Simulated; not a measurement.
CrPdO2

```xyz
12
Lattice="2.9441 0.0000 0.0000 -1.4721 2.5497 0.0000 0.0000 0.0000 18.0582" Properties=species:S:1:pos:R:3 pbc="T T T"
Pd    0.0000    0.0000    0.0000
Pd    1.4721    0.8499    6.0193
Pd    0.0000    1.6998   12.0389
Cr    0.0000    1.6998    3.0098
Cr    0.0000    0.0000    9.0291
Cr    1.4721    0.8499   15.0484
O     0.0000    0.0000    2.0104
O     1.4721    0.8499    8.0298
O     0.0000    1.6998   14.0491
O     1.4721    0.8499    4.0091
O     0.0000    1.6998   10.0284
O     0.0000    0.0000   16.0478
```

Space group R-3m; a cell that goes back to a database of computed crystals (as listed there, or changed since), not necessarily the ambient phase; spin-polarised.

Level of theory: Kohn-Sham DFT of a periodic cell, HSE03, built-in PAW.

### What will maps of the valence pseudo-density, electron localisation function and spin density show?

Pd–O (2.01 Å): the density is about 0.73 e/Å³ at the midpoint; the ELF peaks at about 0.85 in the valence shell of O, 0.6 Å from its nucleus, and is about 0.15 at the midpoint: no shared electron pair shows on this line.
The largest spin moments sit on Cr: +2.4 μB (×3) in one cell of 12 atoms, with smaller moments on other sites: Pd (up to −0.26 μB): parallel main moments in this solution. The cell of the calculation (4 atoms) carries 2.6 μB of net spin moment.

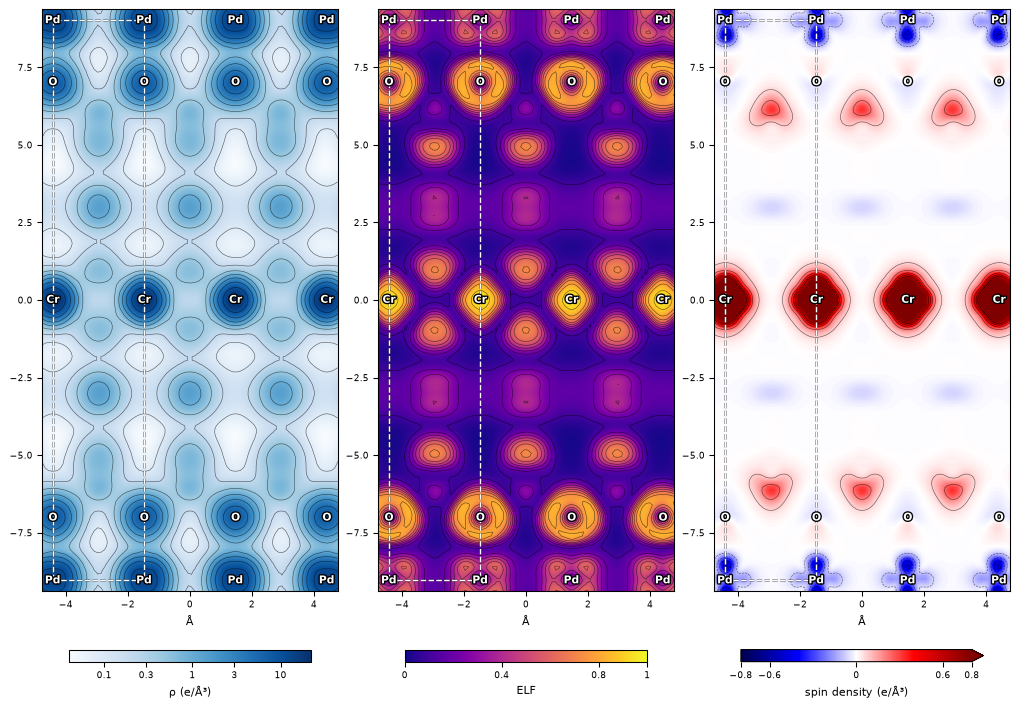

Computed valence pseudo-density, electron localisation function and spin density on the (100) plane of the conventional cell, in this order. Atoms just off the plane (Pd, 0.8 Å away, Cr, 0.8 Å away and O, 0.8 Å away) can leave unmarked features too.

In a PAW calculation such maps are meaningful between the atoms, not at the nuclei.

Cost: the HSE03 band structure behind this (4 atoms in its input) took 8.3 min (wall time) on 2 threads of Intel Xeon Platinum 8488C (Sapphire Rapids), with a peak memory of 1.6 GiB. The command was `dft run input.yaml --threads 2 --pin off --max-ram 5632MiB --backend cpu --events-out ev --progress --plain --runs-dir out`. The host was shared, and the program was a development build.
